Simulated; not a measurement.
# Run report: Ga$_{8}$N$_{8}$F, single-point calculation (part 1 of 3)

The run: single-point calculation of Ga$_{8}$N$_{8}$F (slab, 17 atoms in the cell). Method and program: DFT, PBE, plane waves, PAW, PAW set soft_1, spin-polarised.

The structure derives from an entry of the Crystallography Open Database. Figures and captions count atoms from 1; the log counts them from 0 in places.

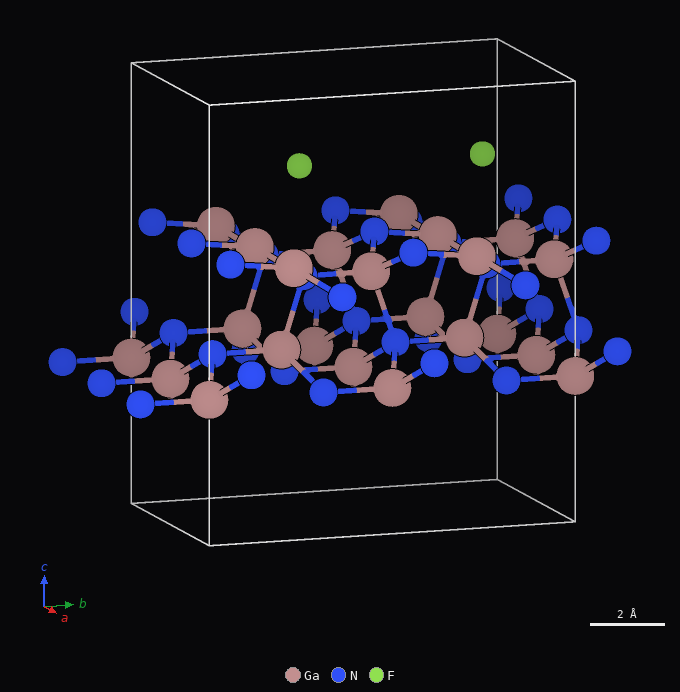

*The structure (ball-and-stick view of the 1 × 2 repeat of the cell, with the vacuum cut short, seen slightly off an axis; bonded neighbours outside the cell are drawn too). An atom can appear more than once, as a periodic image.*

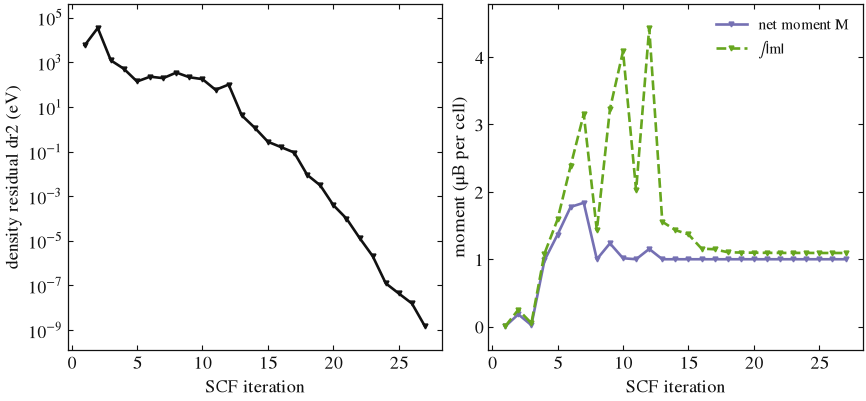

*Convergence of the self-consistent field: density residual dr2 and magnetic moment against the SCF iteration.*

The residual comes down, with one marked jump up, by a factor of about 6, at step 2. The net moment goes from 0.0 to 1.0 μB per cell, with excursions between 0.0 and 1.8 on the way.

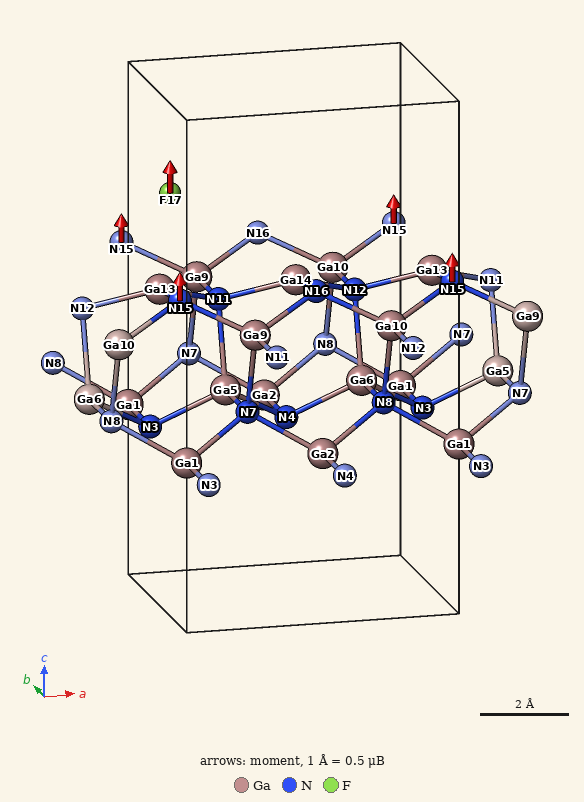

*Magnetic moments of the sites as red arrows (ball-and-stick view of the cell of the calculation, with the vacuum cut short, seen slightly off an axis; neighbours outside the cell are drawn fainter; atoms are numbered from 1 in the order of the input); small moments hardly show. The run is collinear, so the axis drawn is arbitrary.*

Site moments: F17 (0.39 μB); N15 (0.34 μB). They are counted near the atoms and needn't add up to the moment of the cell.

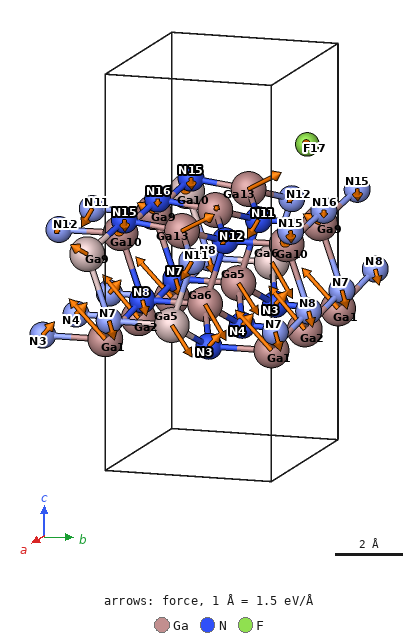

*Forces on the atoms as orange arrows (ball-and-stick view of the cell of the calculation, with the vacuum cut short, seen slightly off an axis; neighbours outside the cell are drawn fainter; atoms are numbered from 1 in the order of the input).*

The largest act on Ga2 (2.59 eV/Å); Ga1 (2.49 eV/Å); Ga13 (1.99 eV/Å); Ga6 (1.92 eV/Å), among others. The geometry is not a stationary point of this energy.

These pictures come from the run below.

**Input**
```yaml
crystal:
  lattice:
    - [6.4373054514, 0.0, 0.0]
    - [0.0, 5.2434880734, 0.0]
    - [0.0, 0.0, 19.1910778269]
  atoms:
    - { symbol: Ga, position: [0.0, 0.0008659249, 0.2084301901] }
    - { symbol: Ga, position: [0.5, 0.0008659249, 0.2084301901] }
    - { symbol: "N", position: [0.0, 0.6241340751, 0.2084301901] }
    - { symbol: "N", position: [0.5, 0.6241340751, 0.2084301901] }
    - { symbol: Ga, position: [0.25, 0.5008659249, 0.2568456578] }
    - { symbol: Ga, position: [0.75, 0.5008659249, 0.2568456578] }
    - { symbol: "N", position: [0.25, 0.1241340751, 0.2568456578] }
    - { symbol: "N", position: [0.75, 0.1241340751, 0.2568456578] }
    - { symbol: Ga, position: [0.25, 0.9918618156, 0.3610150164] }
    - { symbol: Ga, position: [0.75, 0.9918618156, 0.3610150164] }
    - { symbol: "N", position: [0.25, 0.6214454689, 0.360282998] }
    - { symbol: "N", position: [0.75, 0.6214454689, 0.360282998] }
    - { symbol: Ga, position: [0.0, 0.4623164221, 0.3897090819] }
    - { symbol: Ga, position: [0.5, 0.4623164221, 0.3897090819] }
    - { symbol: "N", position: [0.0, 0.1155219646, 0.4007632034] }
    - { symbol: "N", position: [0.5, 0.1155219646, 0.4007632034] }
    - { symbol: F, position: [0.125, 0.8655219646, 0.4765469918], spin: 1.0 }
basis:
  precision: f64
kpoints:
  mp_grid: { grid: [4, 5, 1] }
hamiltonian:
  xc: pbe
  pseudopotentials: { kind: paw, paw: { folder: soft_1 } }
scf:
  occupations: { method: gaussian, width: 0.05 }
  initial_density: { chi_scale: 0.3 }
  n_extra_bands: 16
  eigensolver: { kind: davidson }
output:
  forces: true
  eigenvalues: true
magnetization:
  spin_polarized: true
efield:
  axis: 3
  dipole_correction: true
  ramp_width: 0.04
```

Command:
```bash
dft run input.yaml --threads 4 --pin off --max-ram 12288MiB --backend cpu --events-out ev --progress --plain --runs-dir out
```

**Log**
```
Warning: the band count 92 (scf.n_extra_bands) hosts the net moment |M| = 1.0000 μB (N_el = 151) but caps the reachable moment at 2·n_bands − N_el = 33.0000 μB, below the 93 bands that the automatic rule leaves for it — a moment growing past the seed, or the majority channel's smearing tail, pins there with fewer empty majority states than that count leaves; raise or omit scf.n_extra_bands unless the cap is intended
scf.n_extra_bands = 16 over 76 filled bands (N_el = 151.0): the run solves 92 bands
Engine: dft, aarch64-unknown-linux-gnu
Pseudopotentials: kind: paw
Pseudopotential: Ga, paw, valence charge 13, recommended cutoff 420 eV (normal), [file]
Pseudopotential: N, paw, valence charge 5, recommended cutoff 420 eV (normal), [file]
Pseudopotential: F, paw, valence charge 7, recommended cutoff 420 eV (normal), [file]
Functional definition: PBE
  parameter kappa = 0.804
  parameter beta = 0.06672455060314922
  exchange = pbe_x(kappa = kappa, mu = beta*pi^2/3)
  correlation = pbe_c(beta = beta)
Crystal: 17 atoms, lattice volume = 647.774 Å³
Basis set: ecut = 420 eV, 12697 PW (Γ), exchange–correlation on 90×72×270 points (8 copies of the dense FFT grid, shifted against one another)
Bands: 92, of which v1, the nominal top of the filled ones, is band 76 counted from 1 (75 counted from 0)
Symmetry: 1 space group operations
k-points: 11 of 20 (time reversal used)
Non-local potential: Ga, projectors of the file, l = 0: 2, l = 1: 2, l = 2: 3, l = 3: 1
Non-local potential: N, projectors of the file, l = 0: 2, l = 1: 2, l = 2: 1
Non-local potential: F, projectors of the file, l = 0: 2, l = 1: 2, l = 2: 1
PAW form: soft (Blöchl's): semilocal exchange-correlation on the pseudo side does not see the compensation charge
PAW one-centre angular grid: Ga, 590 points (default); XC on 64 Gauss nodes
PAW one-centre angular grid: N, 110 points (default); XC on 64 Gauss nodes
PAW one-centre angular grid: F, 110 points (default); XC on 64 Gauss nodes
Initial density: superposition of atomic densities (chi_scale 0.3, normalization cell, long waves kept whole (reshape's long-wave potential 8.56 eV rms))
Starting moments: Σ|m| = 1 μB on 1 of 17 sites
Initial wavefunctions: pseudopotential atomic-orbital guess
Functional: x = pbe(κ = 0.804, μ = 0.2195149727645171), c = pbe(β = 0.06672455060314922)
```

Timing: the run behind this (17 atoms in its input) took 3.7 min of wall time on 4 threads of Arm Neoverse V2, with a peak memory of 1.9 GiB. The machine was shared, so the time is rough. The program was a development build.
